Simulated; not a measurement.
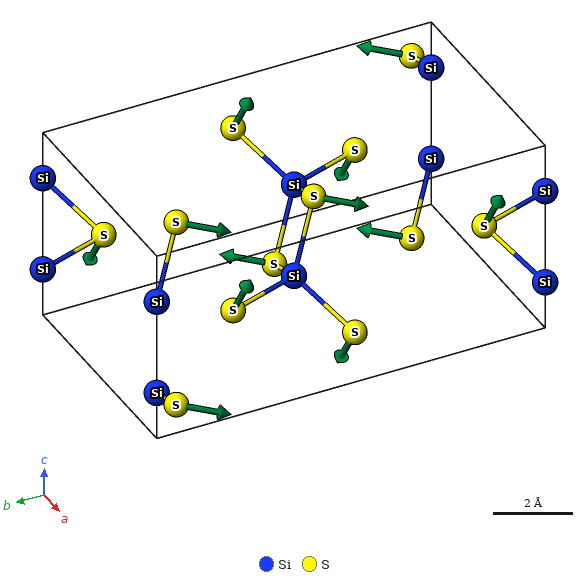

One vibrational mode of solid SiS2 at the zone centre. The green arrows are the displacements of the atoms (eigenvector over the root of the mass), of arbitrary overall length and sign. The picture is a ball-and-stick view of the conventional cell (2 times the calculation's cell), seen from a free direction. Lengths and directions refer to the drawn axes.

Method: DFT PBE, scalar-relativistic, plane waves, PAW.

Input
```yaml
crystal:
  lattice:
    - [-3.1859678291, 5.5655246349, 2.7961395031]
    - [3.1859678291, -5.5655246349, 2.7961395031]
    - [3.1859678291, 5.5655246349, -2.7961395031]
  atoms:
    - { symbol: Si, position: [0.75, 0.75, 0.0] }
    - { symbol: Si, position: [0.25, 0.25, 0.0] }
    - { symbol: S, position: [0.8964248388, 0.8186711875, 0.7150960263] }
    - { symbol: S, position: [0.1035751612, 0.1813288125, 0.2849039737] }
    - { symbol: S, position: [0.3964248388, 0.6813288125, 0.0777536513] }
    - { symbol: S, position: [0.6035751612, 0.3186711875, 0.9222463487] }
basis:
  ecutwfc: 420
kpoints:
  mp_grid: { grid: [6, 6, 6] }
hamiltonian:
  xc: pbe
scf:
  occupations: { method: fixed }
output:
  eigenvalues: true
phonons:
  method: dfpt
  dielectric: true
  rigid_motions: translations
  eigenvectors: true
  qmesh: [2, 2, 2]
  temperatures: { t_max: 1000, t_step: 100 }
  qpath:
    path:
      - [[0.0, 0.0, 0.0], [0.5, -0.5, 0.5], [0.33192389, -0.33192389, 0.66807611]]
      - [[-0.33192389, 0.33192389, 0.33192389], [0.0, 0.0, 0.0], [0.31310234, 0.31310234, -0.31310234]]
      - [[0.68689766, -0.31310234, 0.31310234], [0.5, -0.5, 0.5]]
      - [[0.0, 0.0, 0.0], [0.0, 0.5, 0.0], [0.25, 0.25, 0.25], [0.5, 0.0, 0.0], [0.0, 0.0, 0.0], [0.0, 0.0, 0.5], [0.25, 0.25, 0.25]]
    npoints: 8
```

Run as
```bash
dft run input.yaml --threads 1 --pin off --max-ram 2560MiB --backend cpu --events-out ev --progress --plain --runs-dir out
```

Frequencies are those without the non-analytic (LO–TO) term.

What mode is this, and where does it lie in the spectrum?

Answer. This is the B₁g mode at 2.8 meV, the lowest optical level, Raman-active by symmetry. The Si atoms hardly move; atoms of one kind move against one another, with no net shift of their sublattice; the S–Si bond lengths don't change to first order, so for these it is a bending, tilting or sliding motion.

A run of the PBE phonon calculation behind this took 33 min (wall time) on one thread of Arm Neoverse V1, with a peak memory of 2 GiB. The host was shared with other jobs. The program was a development build.
